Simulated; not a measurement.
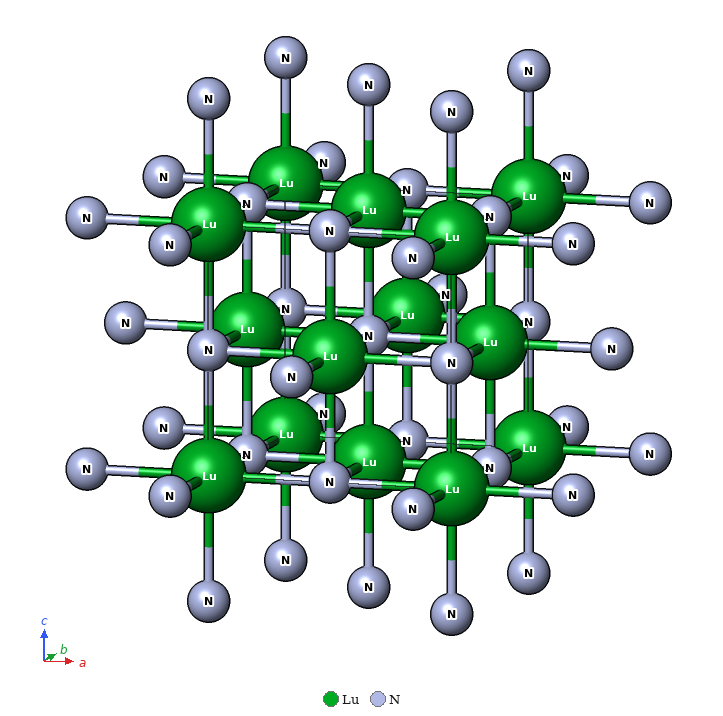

Ball-and-stick drawing of the structure, looking slightly off an axis. Lines trace the edges of the conventional unit cell. Some neighbours outside the box are added.

The box has a = 4.738 Å, b = 4.738 Å, c = 4.738 Å, α = 90.00°, β = 90.00°, γ = 90.00°.

The composition is LuN.

**To which lattice type does it belong?**

Face-centred cubic.

**Determine the space group.**

Fm-3m (No. 225), with Lu on 4a and N on 4b.

**Which atoms are bonded to Lu?**

Six N in an octahedral arrangement at about 2.4 Å.

**What lies around N?**

Six Lu in an octahedral arrangement at about 2.4 Å.

**What is the topology of the bonding, in broad terms?**

The bonds build a three-dimensional framework.

Provenance: a structure as deposited in the Crystallography Open Database. Earlier steps of the study may have refined or changed the cell and positions. An electronic-structure calculation with the program was run on it.

Time and hardware: the HSE06 single point behind this (2 atoms in its input) took 5.1 s of wall time on 4 threads of Arm Neoverse V1, with a peak memory of 0.5 GiB. The host was shared, and the program was a development build.
